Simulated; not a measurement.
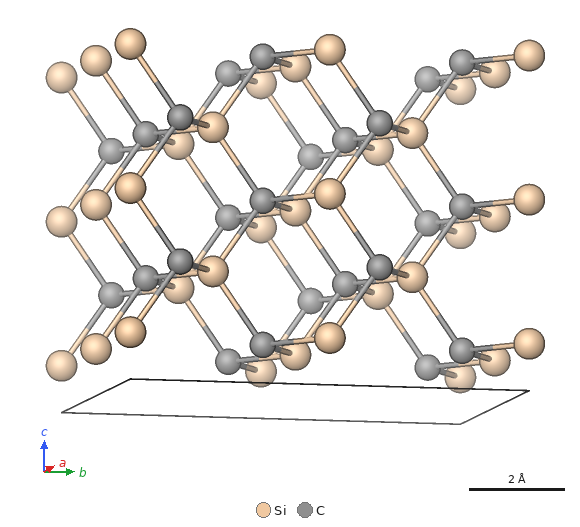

Starting structure of a slab of composition SiC (cut from the F-43m phase). A ball-and-stick model of the cell of the calculation, outlined in the plane, without the vacuum (origin shifted), seen from a free direction.

Case: clean slab, lower planes held. The slab is the (1 1 0) face of SiC. 16 atoms are held fixed.

Method: DFT PBE+D3(BJ), scalar-relativistic, plane waves, PAW.

Input
```yaml
crystal:
  lattice:
    - [6.1499993419, 0.0, 0.0]
    - [0.0, 8.697412478, 0.0]
    - [0.0, 0.0, 22.1499993419]
  atoms:
    - { symbol: Si, position: [0.25, 0.75, 0.3611738256] }
    - { symbol: Si, position: [0.25, 0.25, 0.3611738256] }
    - { symbol: Si, position: [0.75, 0.75, 0.3611738256] }
    - { symbol: Si, position: [0.75, 0.25, 0.3611738256] }
    - { symbol: C, position: [0.5, 0.125, 0.3611738256] }
    - { symbol: C, position: [0.5, 0.625, 0.3611738256] }
    - { symbol: C, position: [0.0, 0.125, 0.3611738256] }
    - { symbol: C, position: [0.0, 0.625, 0.3611738256] }
    - { symbol: Si, position: [0.5, 0.5, 0.4305869128] }
    - { symbol: Si, position: [0.5, 0.0, 0.4305869128] }
    - { symbol: Si, position: [0.0, 0.5, 0.4305869128] }
    - { symbol: Si, position: [0.0, 0.0, 0.4305869128] }
    - { symbol: C, position: [0.75, 0.875, 0.4305869128] }
    - { symbol: C, position: [0.75, 0.375, 0.4305869128] }
    - { symbol: C, position: [0.25, 0.875, 0.4305869128] }
    - { symbol: C, position: [0.25, 0.375, 0.4305869128] }
    - { symbol: Si, position: [0.75, 0.25, 0.5] }
    - { symbol: Si, position: [0.75, 0.75, 0.5] }
    - { symbol: Si, position: [0.25, 0.25, 0.5] }
    - { symbol: Si, position: [0.25, 0.75, 0.5] }
    - { symbol: C, position: [0.0, 0.625, 0.5] }
    - { symbol: C, position: [0.0, 0.125, 0.5] }
    - { symbol: C, position: [0.5, 0.625, 0.5] }
    - { symbol: C, position: [0.5, 0.125, 0.5] }
    - { symbol: Si, position: [0.0, 0.0, 0.5694130872] }
    - { symbol: Si, position: [0.0, 0.5, 0.5694130872] }
    - { symbol: Si, position: [0.5, 0.0, 0.5694130872] }
    - { symbol: Si, position: [0.5, 0.5, 0.5694130872] }
    - { symbol: C, position: [0.25, 0.375, 0.5694130872] }
    - { symbol: C, position: [0.25, 0.875, 0.5694130872] }
    - { symbol: C, position: [0.75, 0.375, 0.5694130872] }
    - { symbol: C, position: [0.75, 0.875, 0.5694130872] }
    - { symbol: Si, position: [0.25, 0.75, 0.6388261744] }
    - { symbol: Si, position: [0.25, 0.25, 0.6388261744] }
    - { symbol: Si, position: [0.75, 0.75, 0.6388261744] }
    - { symbol: Si, position: [0.75, 0.25, 0.6388261744] }
    - { symbol: C, position: [0.5, 0.125, 0.6388261744] }
    - { symbol: C, position: [0.5, 0.625, 0.6388261744] }
    - { symbol: C, position: [0.0, 0.125, 0.6388261744] }
    - { symbol: C, position: [0.0, 0.625, 0.6388261744] }
basis:
  ecutwfc: 420
kpoints:
  mp_grid: { grid: [3, 2, 1] }
hamiltonian:
  xc: pbe
  dispersion: d3bj
scf:
  occupations: { method: gaussian, width: 0.05 }
output:
  forces: true
  eigenvalues: true
  write_density: true
  write_potential: true
  elf: true
  volumetric_format: npy
relax:
  adjacent_minimum: "off"
  f_tol: 0.03
  max_steps: 70
  constraints: [{ sites: [0, 1, 2, 3, 4, 5, 6, 7, 8, 9, 10, 11, 12, 13, 14, 15] }]
efield:
  axis: 3
  dipole_correction: true
  ramp_width: 0.04
```

Launched with:
```bash
dft run input.yaml --threads 4 --pin off --max-ram 10240MiB --backend cpu --events-out ev --progress --plain --runs-dir out
```

**What does the optimiser find from here?**

The largest moves, 0.33 Å, are those of Si33, Si34, Si35 and Si36. Si34 goes at 45° to the normal (−c side). By element the largest moves are Si 0.33 Å, C 0.03 Å. The cell doesn't change. Some distances before and after: Si33–C38 1.883 → 1.778 Å, Si17–C31 1.883 → 1.929 Å, C29–Si34 1.883 → 1.850 Å, C21–Si26 1.883 → 1.912 Å. Among the angles between lasting bonds that change: Si17–C31–Si36 109.5° → 98.4°, C37–Si34–C39 109.5° → 119.7°, Si34–C37–Si36 109.5° → 119.7°. The energy falls by 2.503 eV per cell of the calculation in 4 accepted moves (5 points after the start). Largest force component left free by the constraints: 2.8 eV/Å at the start, 0.017 eV/Å at the end. 1 step only repeated the SCF at the same geometry.

Step by step:

```tsv
step	E − E(0), meV/atom	largest force component, eV/Å	note
0	0.00	2.8341	
1	-45.77	1.6282	
2	-59.83	0.4854	
3	-61.87	0.4294	
4	-62.57	0.0167	
5	-62.57	0.0168	same geometry, SCF repeated
```

The end point in the same view:

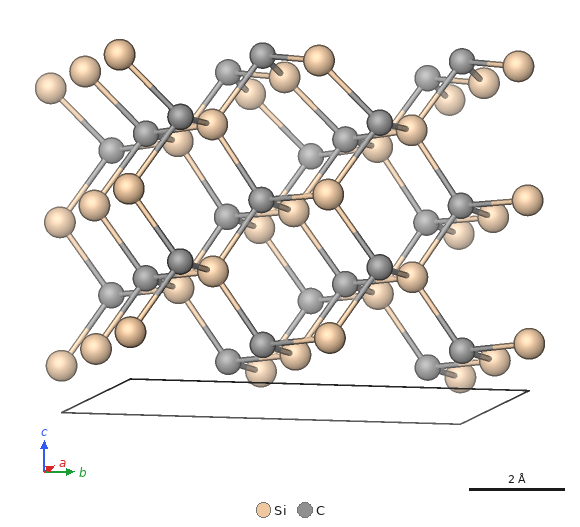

Timing: a run of the PBE+D3(BJ) relaxation behind this (40 atoms in its input) took 45 s on 4 threads of AMD EPYC 9R45 (Zen 5), with a peak memory of 2.4 GiB. The host was shared with other jobs. The program was a development build.
